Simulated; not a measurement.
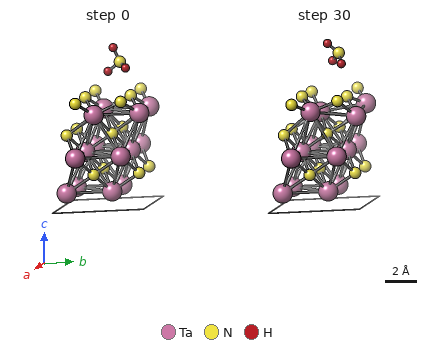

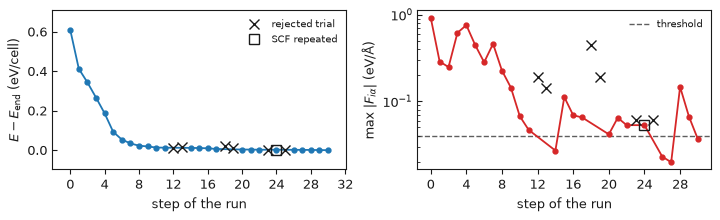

First and last geometry of a constrained relaxation of a slab of composition Ta$_{12}$H$_{3}$N$_{13}$ (cut from the Fm-3m phase), with the history of the run. The picture is a ball-and-stick view of the cell of the calculation, outlined in the plane, without the vacuum (origin shifted), seen slightly off an axis.

Case: 1 NH3 a cell, inverted, over a bridge N-N site. The slab is the (1 1 1) face of TaN with NH3 on it. 12 atoms are held fixed.

Method: DFT PBE+D3(BJ), scalar-relativistic, plane waves, PAW.

Input file:
```yaml
crystal:
  lattice:
    - [6.2014901195, 0.0, 0.0]
    - [-3.1007450597, 5.3706479848, 0.0]
    - [0.0, 0.0, 25.934869349]
  atoms:
    - { symbol: Ta, position: [0.1666666667, 0.3333333333, 0.3084650203] }
    - { symbol: Ta, position: [0.1666666667, 0.8333333333, 0.3084650203] }
    - { symbol: Ta, position: [0.6666666667, 0.3333333333, 0.3084650203] }
    - { symbol: Ta, position: [0.6666666667, 0.8333333333, 0.3084650203] }
    - { symbol: "N", position: [0.3333333333, 0.1666666667, 0.3572747464] }
    - { symbol: "N", position: [0.3333333333, 0.6666666667, 0.3572747464] }
    - { symbol: "N", position: [0.8333333333, 0.1666666667, 0.3572747464] }
    - { symbol: "N", position: [0.8333333333, 0.6666666667, 0.3572747464] }
    - { symbol: Ta, position: [0.5, 0.5, 0.4060844725] }
    - { symbol: Ta, position: [0.5, 0.0, 0.4060844725] }
    - { symbol: Ta, position: [0.0, 0.5, 0.4060844725] }
    - { symbol: Ta, position: [0.0, 0.0, 0.4060844725] }
    - { symbol: "N", position: [0.6666666667, 0.3333333333, 0.4548720404] }
    - { symbol: "N", position: [0.6666666667, 0.8333333333, 0.4548720404] }
    - { symbol: "N", position: [0.1666666667, 0.3333333333, 0.4548720404] }
    - { symbol: "N", position: [0.1666666667, 0.8333333333, 0.4548720404] }
    - { symbol: Ta, position: [0.8333333333, 0.6666666667, 0.5087323847] }
    - { symbol: Ta, position: [0.8333333333, 0.1666666667, 0.5087323847] }
    - { symbol: Ta, position: [0.3333333333, 0.6666666667, 0.5087323847] }
    - { symbol: Ta, position: [0.3333333333, 0.1666666667, 0.5087323847] }
    - { symbol: "N", position: [0.0, 0.5, 0.5441383962] }
    - { symbol: "N", position: [0.0, 0.0, 0.5441383962] }
    - { symbol: "N", position: [0.5, 0.5, 0.5441383962] }
    - { symbol: "N", position: [0.5, 0.0, 0.5441383962] }
    - { symbol: "N", position: [0.0851788659, 0.399611312, 0.6329801778] }
    - { symbol: H, position: [0.0, 0.25, 0.6073737253] }
    - { symbol: H, position: [0.2723640959, 0.502392239, 0.6222841533] }
    - { symbol: H, position: [0.0802368774, 0.3243530752, 0.6692787991] }
basis:
  ecutwfc: 420
kpoints:
  mp_grid: { grid: [4, 4, 1] }
hamiltonian:
  xc: pbe
  dispersion: d3bj
scf:
  occupations: { method: gaussian, width: 0.1 }
output:
  forces: true
  eigenvalues: true
  write_density: true
  write_potential: true
  elf: true
  volumetric_format: npy
relax:
  adjacent_minimum: "off"
  f_tol: 0.04
  max_steps: 100
  constraints: [{ sites: [0, 1, 2, 3, 4, 5, 6, 7, 8, 9, 10, 11] }]
efield:
  axis: 3
  dipole_correction: true
  ramp_width: 0.04
```

Launched with:
```bash
dft run input.yaml --threads 4 --pin off --max-ram 10240MiB --backend cpu --events-out ev --progress --plain --runs-dir out
```

Did the run converge, and what did it change?

Answer. It converged. After 23 accepted moves (30 points after the start) the energy has fallen by 0.610 eV per cell of the calculation. The largest force component left free by the constraints goes from 0.92 to 0.037 eV/Å. The line search rejected the trial steps at points 12, 13, 18, 19, 23, 25 of the run, counted from 0. 1 step only repeated the SCF at the same geometry. The forces were under the threshold at step 14 (counted from 0), but the run went on from there. The largest move is that of H26, 0.89 Å at 39° to the normal (+c side). Largest moves by element: H 0.89 Å, N 0.76 Å, Ta 0.24 Å. The cell stays as it was. Some distances before and after: Ta10–Ta18 3.208 → 2.999 Å, Ta10–Ta20 3.208 → 3.416 Å, Ta11–Ta19 3.208 → 3.008 Å, Ta12–Ta17 3.208 → 3.358 Å. Bond angles that change, for instance: Ta11–N15–Ta18 91.9° → 83.2°, Ta11–N15–Ta20 177.3° → 168.9°, Ta9–N15–Ta20 91.9° → 99.2°. Cost: 9.5 min on 4 threads of Intel(R) Xeon(R) 6975P-C (Granite Rapids), with other jobs on the host, peak memory 3 GiB.

Limits of the set-up: the periodic images lie only 6.2 Å apart, so the values are limited by the cell's size.
